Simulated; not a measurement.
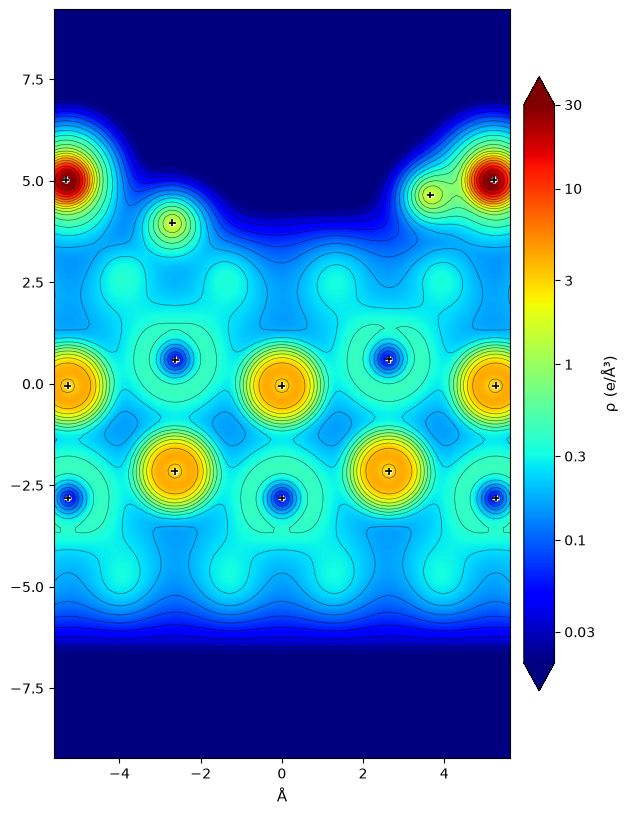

The valence electron density on a plane through atoms (crosses mark nuclei in the plane).

These are results of DFT PBE+D3(BJ), scalar-relativistic, plane waves, PAW, not measurements.

Candidates:
A. Zr16Si16AsH3 (slab), a = 7.46 Å, b = 7.45 Å, c = 26.67 Å, α = 90.00°, β = 90.00°, γ = 90.00°. Relaxed with some atoms or directions held in place (force components of up to 0.8 eV/Å remain).
B. CuP24 (cell with a defect), a = 8.26 Å, b = 8.26 Å, c = 8.26 Å, α = 103.78°, β = 105.74°, γ = 119.38°. Computed without spin polarisation.

### Which system is this?

Candidate A: Zr16Si16AsH3 on the (110) plane of the calculation cell, a cut from vacuum to vacuum, which holds Si, Zr, As and H. As–H (1.61 Å): the density is about 1.1 e/Å³ at the midpoint.

Cost: of two timed runs behind this (PBE+D3(BJ) relaxation; inputs of 25 to 36 atoms), the shorter took 1.7 min of wall time and the longer 6.2 min, on 4 threads of AMD EPYC 9R45 (Zen 5). The hosts were shared with other jobs. The program was a development build.
